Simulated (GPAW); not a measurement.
# HfPbO3 (Pm-3m) in GPAW: further runs

Aim: see how the results for HfPbO3 move with the level of theory and the settings. Levels: PBEsol+D3(BJ)+ATM, PBEsol+D4. Tasks: relaxation of cell and atoms.

Everything below comes from runs of GPAW 26.7.0. Logs are shortened: lines on timing, memory, paths and dates and some standing lists are left out, and cuts for length are marked. The log counts tension as positive stress, the text compression.

## (1) The crystal as given

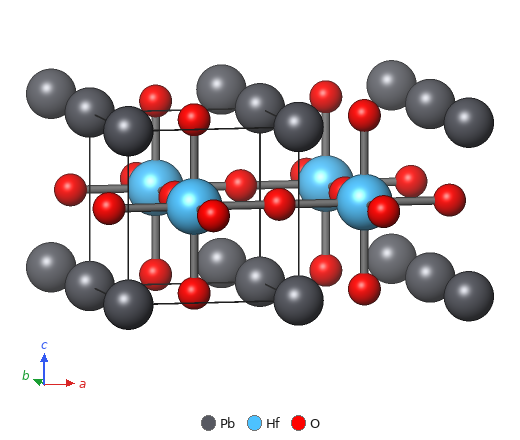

The structure, seen slightly off an axis (lead dark grey, hafnium blue, oxygen red).

The cell comes from a database or a generator and needn't be the stable form of this composition.

## (2) Relaxation of cell and atoms, PBEsol+D3(BJ)+ATM

File run.py:

```python
from ase import Atoms
from ase.calculators.mixing import SumCalculator
from ase.filters import FrechetCellFilter
from ase.io import write
from ase.optimize import BFGS
from dftd3.ase import DFTD3
from gpaw import GPAW, PW, setup_paths

setup_paths.insert(0, '.')

atoms = Atoms(['Pb', 'Hf', 'O', 'O', 'O'],
              cell=[[4.155481, 0.0, 0.0],
                    [0.0, 4.155481, 0.0],
                    [0.0, 0.0, 4.155481]],
              scaled_positions=[[0.0, 0.0, 0.0],
                                [0.5, 0.5, 0.5],
                                [0.5, 0.5, 0.0],
                                [0.5, 0.0, 0.5],
                                [0.0, 0.5, 0.5]],
              pbc=True)

calc = GPAW(mode=PW(800),
            xc='PBEsol',
            kpts={'size': (6, 6, 6), 'gamma': True},
            occupations={'name': 'fermi-dirac', 'width': 0.05},
            nbands=38,
            convergence={'density': 1e-05, 'forces': 0.0001},
            maxiter=150,
            txt='gpaw.txt')
atoms.calc = SumCalculator([calc, DFTD3(damping='d3bj', params_tweaks=dict(method='pbesol', atm=True))])
opt = BFGS(FrechetCellFilter(atoms), trajectory='relax.traj', logfile='-')
done = opt.run(fmax=0.02, steps=60)
calc.write('gs.gpw')
write('result.traj', atoms)
print('Converged:', done)
print('Cell:', atoms.cell.cellpar().round(4))
print('Volume:', round(atoms.get_volume(), 4))
print(atoms.get_scaled_positions().round(5))
```

Potentials or basis: PAW data sets generated in the run's folder for this functional, pw.

The run is started by

```bash
gpaw-setup -f PBEsol Hf O Pb
OMP_NUM_THREADS=1 python run.py
```

gpaw.txt:

```text
__  _  _
 | _ |_)|_||  |
 |__||  | ||/\| - 26.7.0

Input parameters:
  mode=PW(ecut=800.0),
  convergence={'density': 1e-05, 'forces': 0.0001},
  kpts=MonkhorstPack(size=(6, 6, 6), gamma=True),
  maxiter=150,
  nbands=38,
  occupations=Occupations(name='fermi-dirac', width=0.05),
  xc=XC(name='PBEsol')

Diagonalizing LCAO Hamiltonian
Converting LCAO to pw mode
    .---------.
   /|         |
  / |         |
 *  |         |
 |O |  Hf     |
 |  .---------.
 | /  O      /
 |/    O    /
 Pb--------*

Atoms  # Å, Bohr magnetons
|   | symbol |        x |        y |        z |    initial magnetic moments |
|---|--------|----------|----------|----------|-----------------------------|
| 0 |     Pb | 0.000000 | 0.000000 | 0.000000 | ( 0.0000,  0.0000,  0.0000) |
| 1 |     Hf | 2.077740 | 2.077740 | 2.077740 | ( 0.0000,  0.0000,  0.0000) |
| 2 |      O | 2.077740 | 2.077740 | 0.000000 | ( 0.0000,  0.0000,  0.0000) |
| 3 |      O | 2.077740 | 0.000000 | 2.077740 | ( 0.0000,  0.0000,  0.0000) |
| 4 |      O | 0.000000 | 2.077740 | 2.077740 | ( 0.0000,  0.0000,  0.0000) |

Unit cell  # Å
| periodic |        x |        y |        z |  lengths |    angles |
|----------|----------|----------|----------|----------|-----------|
|      yes | 4.155481 | 0.000000 | 0.000000 | 4.155481 | 90.000000 |
|      yes | 0.000000 | 4.155481 | 0.000000 | 4.155481 | 90.000000 |
|      yes | 0.000000 | 0.000000 | 4.155481 | 4.155481 | 90.000000 |

Number of symmetries: 48
Symmetry operations  # r_c * U_cc + t_c -> r_c
|    | kind |            matrix            |
|----|------|------------------------------|
|  0 |  E   |  1, 0, 0,  0, 1, 0,  0, 0, 1 |
|  1 |  σ   |  1, 0, 0,  0, 1, 0,  0, 0,-1 |
|  2 |  σ   |  1, 0, 0,  0, 0, 1,  0, 1, 0 |
|  3 |  C4  |  1, 0, 0,  0, 0, 1,  0,-1, 0 |
|  4 |  C4  |  1, 0, 0,  0, 0,-1,  0, 1, 0 |
|  5 |  σ   |  1, 0, 0,  0, 0,-1,  0,-1, 0 |
|  6 |  σ   |  1, 0, 0,  0,-1, 0,  0, 0, 1 |
|  7 |  C2  |  1, 0, 0,  0,-1, 0,  0, 0,-1 |
|  8 |  σ   |  0, 1, 0,  1, 0, 0,  0, 0, 1 |
[... 198 lines left out ...]
SCF iterations
|iter     | |      energy | eigst |  dens |force |
|---------|-|-------------|-------|-------|------|
|iter:   1| |  -47.297530 | +0.17 |       |      |
|iter:   2| |  -45.544969 | -1.39 | -0.88 |      |
|iter:   3| |  -41.256712 | -0.84 | -0.94 |      |
|iter:   4| |  -41.205286 | -2.72 | -1.51 |      |
|iter:   5| |  -41.189976 | -3.20 | -1.74 |      |
|iter:   6| |  -41.190204c| -4.89 | -2.63 |      |
|iter:   7| |  -41.190271c| -5.65 | -3.06 |      |
|iter:   8| |  -41.190271c| -7.28 | -4.09 |      |
|iter:   9| |  -41.190271c| -7.49c| -4.55 |      |
|iter:  10| |  -41.190271c| -8.36c| -5.44c|      |
|iter:  11| |  -41.190271c| -8.86c| -6.04c|-21.61c|

Converged in 11 steps
Energy contributions relative to reference atoms: (reference = -982987.270387)
[... 40 lines left out ...]
Gap: 2.303 eV
Transition (v -> c):
  (s=0, k=16, n=21, [0.50, 0.50, 0.00]) -> (s=0, k=10, n=22, [0.50, 0.00, 0.00])
Direct/indirect transitions are different
Direct gap: 2.341 eV
Transition at: (s=0, k=10, n=21, [0.50, 0.00, 0.00])

Stress tensor  # eV/Ang^3
|        x |        y |        z |
|----------|----------|----------|
| 0.025195 | 0.000000 | 0.000000 |
| 0.000000 | 0.025195 | 0.000000 |
| 0.000000 | 0.000000 | 0.025195 |
[... 12 lines left out ...]
         O    Hf
            O
              O
       Pb

Atoms  # Å, Bohr magnetons
|   | symbol |         x |         y |         z |    initial magnetic moments |
|---|--------|-----------|-----------|-----------|-----------------------------|
| 0 |     Pb | -0.000000 | -0.000000 | -0.000000 | ( 0.0000,  0.0000,  0.0000) |
| 1 |     Hf |  2.074374 |  2.074374 |  2.074374 | ( 0.0000,  0.0000,  0.0000) |
| 2 |      O |  2.074374 |  2.074374 | -0.000000 | ( 0.0000,  0.0000,  0.0000) |
| 3 |      O |  2.074374 | -0.000000 |  2.074374 | ( 0.0000,  0.0000,  0.0000) |
| 4 |      O | -0.000000 |  2.074374 |  2.074374 | ( 0.0000,  0.0000,  0.0000) |

Unit cell  # Å
| periodic |         x |         y |        z |  lengths |    angles |
|----------|-----------|-----------|----------|----------|-----------|
|      yes |  4.148748 | -0.000000 | 0.000000 | 4.148748 | 90.000000 |
|      yes | -0.000000 |  4.148748 | 0.000000 | 4.148748 | 90.000000 |
|      yes |  0.000000 |  0.000000 | 4.148748 | 4.148748 | 90.000000 |

Number of symmetries: 48
Symmetry operations  # r_c * U_cc + t_c -> r_c
|    | kind |            matrix            |
|----|------|------------------------------|
|  0 |  E   |  1, 0, 0,  0, 1, 0,  0, 0, 1 |
|  1 |  σ   |  1, 0, 0,  0, 1, 0,  0, 0,-1 |
|  2 |  σ   |  1, 0, 0,  0, 0, 1,  0, 1, 0 |
|  3 |  C4  |  1, 0, 0,  0, 0, 1,  0,-1, 0 |
|  4 |  C4  |  1, 0, 0,  0, 0,-1,  0, 1, 0 |
|  5 |  σ   |  1, 0, 0,  0, 0,-1,  0,-1, 0 |
|  6 |  σ   |  1, 0, 0,  0,-1, 0,  0, 0, 1 |
|  7 |  C2  |  1, 0, 0,  0,-1, 0,  0, 0,-1 |
|  8 |  σ   |  0, 1, 0,  1, 0, 0,  0, 0, 1 |
[... 198 lines left out ...]
SCF iterations
|iter     | |      energy | eigst |  dens |force |
|---------|-|-------------|-------|-------|------|
|iter:   1| |  -41.202218 | -2.49 |       |      |
|iter:   2| |  -41.201052 | -4.62 | -2.40 |      |
|iter:   3| |  -41.197841c| -3.95 | -2.46 |      |
|iter:   4| |  -41.197821c| -5.22 | -3.17 |      |
|iter:   5| |  -41.197847c| -5.84 | -3.50 |      |
|iter:   6| |  -41.197867c| -6.00 | -3.88 |      |
|iter:   7| |  -41.197867c| -8.04c| -4.76 |      |
|iter:   8| |  -41.197867c| -8.06c| -5.25c|      |
|iter:   9| |  -41.197867c| -8.86c| -5.80c|-23.07c|

Converged in 9 steps
Energy contributions relative to reference atoms: (reference = -982987.270387)
[... 40 lines left out ...]
Gap: 2.317 eV
Transition (v -> c):
  (s=0, k=16, n=21, [0.50, 0.50, 0.00]) -> (s=0, k=10, n=22, [0.50, 0.00, 0.00])
Direct/indirect transitions are different
Direct gap: 2.343 eV
Transition at: (s=0, k=10, n=21, [0.50, 0.00, 0.00])

Stress tensor  # eV/Ang^3
|        x |        y |        z |
|----------|----------|----------|
| 0.020246 | 0.000000 | 0.000000 |
| 0.000000 | 0.020246 | 0.000000 |
| 0.000000 | 0.000000 | 0.020246 |
[... 12 lines left out ...]
         O    Hf
            O
              O
       Pb

Atoms  # Å, Bohr magnetons
|   | symbol |         x |        y |         z |    initial magnetic moments |
|---|--------|-----------|----------|-----------|-----------------------------|
| 0 |     Pb | -0.000000 | 0.000000 | -0.000000 | ( 0.0000,  0.0000,  0.0000) |
| 1 |     Hf |  2.051216 | 2.051216 |  2.051216 | ( 0.0000,  0.0000,  0.0000) |
| 2 |      O |  2.051216 | 2.051216 |  0.000000 | ( 0.0000,  0.0000,  0.0000) |
| 3 |      O |  2.051216 | 0.000000 |  2.051216 | ( 0.0000,  0.0000,  0.0000) |
| 4 |      O |  0.000000 | 2.051216 |  2.051216 | ( 0.0000,  0.0000,  0.0000) |

Unit cell  # Å
| periodic |        x |        y |        z |  lengths |    angles |
|----------|----------|----------|----------|----------|-----------|
|      yes | 4.102432 | 0.000000 | 0.000000 | 4.102432 | 90.000000 |
|      yes | 0.000000 | 4.102432 | 0.000000 | 4.102432 | 90.000000 |
|      yes | 0.000000 | 0.000000 | 4.102432 | 4.102432 | 90.000000 |

Number of symmetries: 48
Symmetry operations  # r_c * U_cc + t_c -> r_c
|    | kind |            matrix            |
|----|------|------------------------------|
|  0 |  E   |  1, 0, 0,  0, 1, 0,  0, 0, 1 |
|  1 |  σ   |  1, 0, 0,  0, 1, 0,  0, 0,-1 |
|  2 |  σ   |  1, 0, 0,  0, 0, 1,  0, 1, 0 |
|  3 |  C4  |  1, 0, 0,  0, 0, 1,  0,-1, 0 |
|  4 |  C4  |  1, 0, 0,  0, 0,-1,  0, 1, 0 |
|  5 |  σ   |  1, 0, 0,  0, 0,-1,  0,-1, 0 |
|  6 |  σ   |  1, 0, 0,  0,-1, 0,  0, 0, 1 |
|  7 |  C2  |  1, 0, 0,  0,-1, 0,  0, 0,-1 |
|  8 |  σ   |  0, 1, 0,  1, 0, 0,  0, 0, 1 |
[... 254 lines left out ...]
Gap: 2.352 eV
Transition (v -> c):
  (s=0, k=10, n=21, [0.50, 0.00, 0.00]) -> (s=0, k=10, n=22, [0.50, 0.00, 0.00])
No difference between direct/indirect transitions

Stress tensor  # eV/Ang^3
|         x |         y |         z |
|-----------|-----------|-----------|
| -0.017223 |  0.000000 |  0.000000 |
|  0.000000 | -0.017223 |  0.000000 |
|  0.000000 |  0.000000 | -0.017223 |

Forces  # eV/Ang
|        x |        y |        z |
|----------|----------|----------|
|  0.00000 |  0.00000 | -0.00000 |  # Pb   0
|  0.00000 | -0.00000 |  0.00000 |  # Hf   1
|  0.00000 | -0.00000 |  0.00000 |  # O    2
|  0.00000 |  0.00000 |  0.00000 |  # O    3
| -0.00000 |  0.00000 |  0.00000 |  # O    4

Interpolating wave functions to new cell

         O    Hf
            O
              O
       Pb

Atoms  # Å, Bohr magnetons
|   | symbol |         x |        y |         z |    initial magnetic moments |
|---|--------|-----------|----------|-----------|-----------------------------|
| 0 |     Pb | -0.000000 | 0.000000 | -0.000000 | ( 0.0000,  0.0000,  0.0000) |
| 1 |     Hf |  2.052338 | 2.052338 |  2.052338 | ( 0.0000,  0.0000,  0.0000) |
| 2 |      O |  2.052338 | 2.052338 | -0.000000 | ( 0.0000,  0.0000,  0.0000) |
| 3 |      O |  2.052338 | 0.000000 |  2.052338 | ( 0.0000,  0.0000,  0.0000) |
| 4 |      O |  0.000000 | 2.052338 |  2.052338 | ( 0.0000,  0.0000,  0.0000) |

Unit cell  # Å
| periodic |        x |        y |         z |  lengths |    angles |
|----------|----------|----------|-----------|----------|-----------|
|      yes | 4.104676 | 0.000000 |  0.000000 | 4.104676 | 90.000000 |
|      yes | 0.000000 | 4.104676 | -0.000000 | 4.104676 | 90.000000 |
|      yes | 0.000000 | 0.000000 |  4.104676 | 4.104676 | 90.000000 |

Number of symmetries: 48
Symmetry operations  # r_c * U_cc + t_c -> r_c
|    | kind |            matrix            |
|----|------|------------------------------|
|  0 |  E   |  1, 0, 0,  0, 1, 0,  0, 0, 1 |
|  1 |  σ   |  1, 0, 0,  0, 1, 0,  0, 0,-1 |
|  2 |  σ   |  1, 0, 0,  0, 0, 1,  0, 1, 0 |
|  3 |  C4  |  1, 0, 0,  0, 0, 1,  0,-1, 0 |
|  4 |  C4  |  1, 0, 0,  0, 0,-1,  0, 1, 0 |
|  5 |  σ   |  1, 0, 0,  0, 0,-1,  0,-1, 0 |
|  6 |  σ   |  1, 0, 0,  0,-1, 0,  0, 0, 1 |
|  7 |  C2  |  1, 0, 0,  0,-1, 0,  0, 0,-1 |
|  8 |  σ   |  0, 1, 0,  1, 0, 0,  0, 0, 1 |
[... 252 lines left out ...]
Gap: 2.352 eV
Transition (v -> c):
  (s=0, k=10, n=21, [0.50, 0.00, 0.00]) -> (s=0, k=10, n=22, [0.50, 0.00, 0.00])
No difference between direct/indirect transitions

Stress tensor  # eV/Ang^3
|         x |         y |         z |
|-----------|-----------|-----------|
| -0.015270 |  0.000000 |  0.000000 |
|  0.000000 | -0.015270 |  0.000000 |
|  0.000000 |  0.000000 | -0.015270 |

Forces  # eV/Ang
|        x |        y |        z |
|----------|----------|----------|
|  0.00000 |  0.00000 |  0.00000 |  # Pb   0
| -0.00000 | -0.00000 | -0.00000 |  # Hf   1
|  0.00000 |  0.00000 |  0.00000 |  # O    2
|  0.00000 |  0.00000 |  0.00000 |  # O    3
| -0.00000 |  0.00000 |  0.00000 |  # O    4

# Writing to gs.gpw (mode='')
```

Run time: 5.6 min. Hardware: 1 thread of Intel Xeon at 2.50GHz (Skylake/Cascade Lake), shared host; peak memory 0.34 GiB.

Results:

```
Free energy                            : -42.2946 eV
Relaxed volume                         : 13.83 Å³/atom
Relaxed cell                           : a = 4.105 Å, b = 4.105 Å, c = 4.105 Å, α = 90.00°, β = 90.00°, γ = 90.00°
Space group after relaxing (to 0.05 Å) : Pm-3m (No. 221)
Energy gained by relaxing              : 10.3 meV/atom
Ionic steps                            : 4
Pressure after relaxing                : 0.0 GPa
Band gap on the k mesh                 : 2.35 eV, direct
Dispersion energy per atom             : -0.218 eV
```

The path:
```tsv
step	energy change (eV)	largest force (eV/Å)	pressure (GPa)	volume (Å³)
1	0.0000	0.0000	-6.34	71.76
2	-0.0126	0.0000	-5.56	71.41
3	-0.0513	0.0000	0.29	69.04
4	-0.0515	0.0000	-0.01	69.16
```

Final structure:
```
CELL_PARAMETERS angstrom
4.10468 0.00000 0.00000
0.00000 4.10468 0.00000
0.00000 0.00000 4.10468
ATOMIC_POSITIONS crystal
Pb 0.00000 0.00000 0.00000
Hf 0.50000 0.50000 0.50000
O 0.50000 0.50000 0.00000
O 0.50000 0.00000 0.50000
O 0.00000 0.50000 0.50000
```

Levels at points of the mesh, in eV from the valence-band top:
```tsv
k point	band 18	band 19	band 20	band 21	band 22	band 23	band 24	band 25	band 26	band 27
(0.00, 0.00, 0.00)	-1.11	-1.11	-0.47	-0.47	-0.47	4.14	4.14	4.14	6.61	6.61
(0.50, 0.00, 0.00)	-1.81	-1.36	-0.52	-0.52	0.00	2.35	4.19	5.26	5.26	7.32
(0.50, 0.50, 0.00)	-2.21	-2.21	-1.54	-1.02	-0.06	4.36	4.52	4.52	6.59	6.59
(0.50, 0.50, 0.50)	-4.02	-4.02	-0.09	-0.09	-0.09	5.83	5.83	5.83	8.14	8.14
```

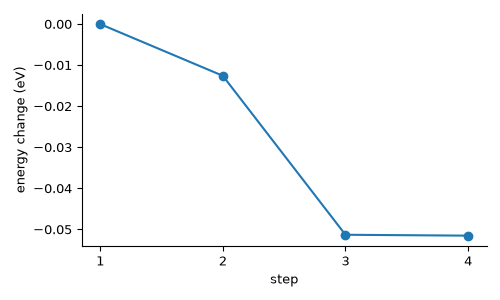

Energy along the run.

Caveat: the grids may change between steps; spin-orbit coupling is left out, which as a rule narrows the gap of such compounds by several tenths of an eV. Expect the measured gap to be larger: semilocal functionals such as PBEsol lack the derivative discontinuity.

(Continued in part 2 of 2.)
